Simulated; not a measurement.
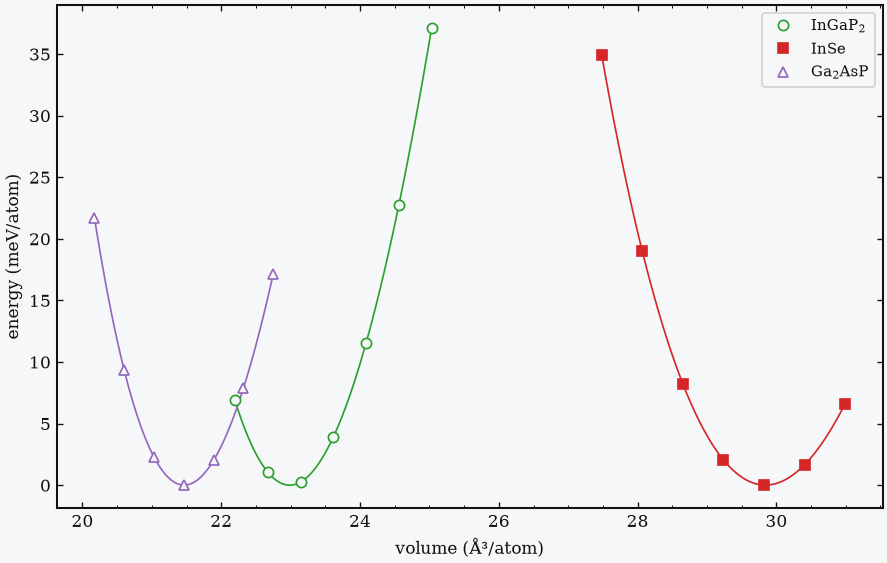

The picture above shows the energy against volume, with one curve for each compound, for Ga₂AsP, InGaP₂ and InSe (all in space group R3m (No. 160)).

How it was computed, with an electronic-structure code: plane-wave DFT, no spin polarisation; energies at scaled volumes of the given cell, shape and fractions fixed, counted from the fit's minimum, third-order Birch-Murnaghan fit. Level: r2SCAN.

```csv
setting,value
k mesh,8×8×8
occupations,Fermi–Dirac
smearing width,0.05 eV
potentials,built-in PAW
wave cutoff,500 eV
density cutoff,2000 eV
```

### Order the curves by fitted equilibrium volume, smallest first.

Ga₂AsP 21.466, InGaP₂ 22.986, InSe 29.842 Å³/atom.

### Order the curves by fitted bulk modulus, smallest first.

InSe 51.4, InGaP₂ 76.5, Ga₂AsP 79.7 GPa.

Limits of the calculation: the atomic fractions, and in a volume scan the shape, are frozen while scaling, which makes layered, chain and framework solids too stiff.

Timing: 3 timed runs behind this (r2SCAN equation of state; inputs of 4 atoms) needed 91 s to 2.3 min of wall time each, on 1 to 2 threads of Intel Xeon Platinum 8581C (Emerald Rapids) or Intel Xeon at 2.3 GHz. The hosts were shared, so the times are rough. The program was a development build.
